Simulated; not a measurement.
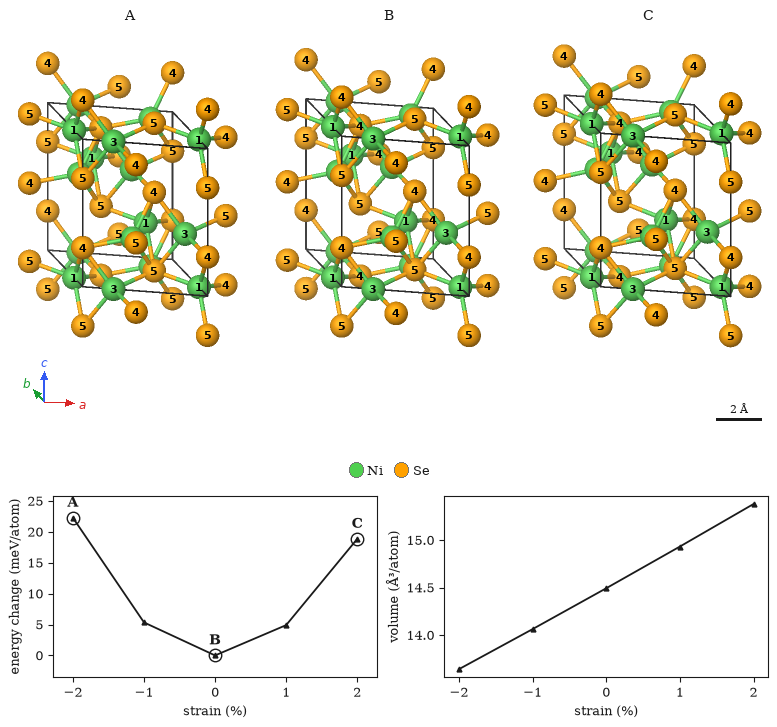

Members of a series of calculations on crystalline Ni3Se2 (set up in R32), marked on the first curve. Style: ball-and-stick. Shown: the conventional cell (3 times the calculation's cell), slightly off an axis. Lengths and directions refer to the drawn axes.

Computed with DFT PBEsol, scalar-relativistic, plane waves, PAW. (plane-wave cutoff 420 eV; k-point mesh 12 × 12 × 12; occupations gaussian; smearing width 0.1 eV; no spin polarisation)

Describe the series.

Answer. Equal strain along all axes, cell held, atoms relaxed. A (strain −2.0 %): energy change 22.3 meV/atom, volume 13.64 Å³ per atom. B (strain 0.0 %): energy change 0.0 meV/atom, volume 14.49 Å³ per atom. C (strain 2.0 %): energy change 18.8 meV/atom, volume 15.38 Å³ per atom. The rest compares A with C. Cell: a = b 5.818 → 6.055 Å (+4.1 %), c 6.981 → 7.266 Å (+4.1 %). Volume +12.8 %. Some distances before and after: Ni–Se 2.286 → 2.389 Å, Ni–Se 2.342 → 2.382 Å.

Limits of the set-up: an element that often carries a moment was run without spin polarisation.

Wall time of the runs with 5 atoms in the input, where recorded: PBEsol single point, 59 s; PBEsol relaxation (4 runs), 3.5 to 3.8 min each. They ran on one thread of Arm Neoverse V2. Each time covers all that its run computed. The hosts were shared with other jobs. The program was a development build.
